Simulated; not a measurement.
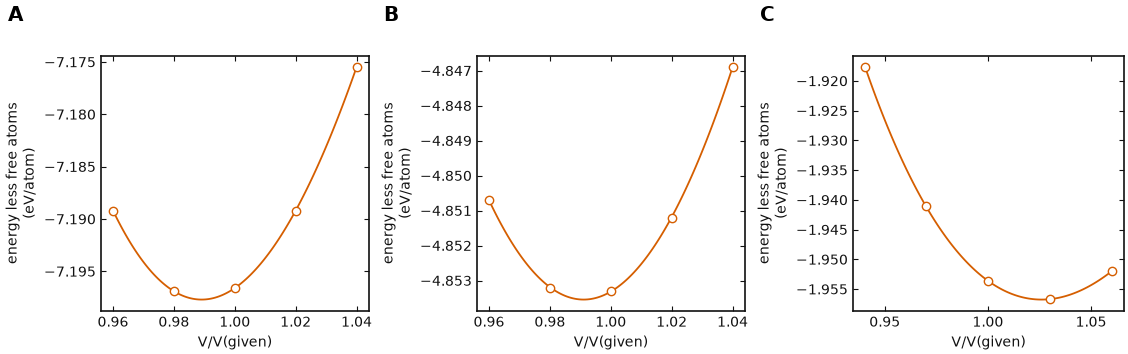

Each panel shows the energy less free atoms against V/V(given) for one of these solids: La, Fm-3m (No. 225), 37.1 Å³/atom; TiPt, Pm-3m (No. 221), 16.3 Å³/atom; ZnAg, Pm-3m (No. 221), 15.7 Å³/atom.

Method: periodic Kohn-Sham DFT of a crystal at fixed atoms, scaled to the stated factor times the given cell; pressure positive in compression, energy less spherical unpolarised free atoms. Level: PBE.

Q: Match the panels to the solids.

A: A is TiPt (energy less free atoms from −7.1969 eV/atom to −7.1755 eV/atom, V0 16.08 Å³/atom, B0 184 GPa); B is La (energy less free atoms from −4.8533 eV/atom to −4.8469 eV/atom, V0 36.8 Å³/atom, B0 24.6 GPa); C is ZnAg (energy less free atoms from −1.9567 eV/atom to −1.9177 eV/atom, V0 16.13 Å³/atom, B0 92.5 GPa).

For La, limits of the calculation: no spin-orbit coupling on heavy atoms.

For TiPt, limits of the calculation: no spin-orbit coupling on heavy atoms.

Timing: 15 timed runs behind this took 6.3 to 31 s of wall time each (median 8.3 s), on one thread (processor not recorded). The program was a development build.
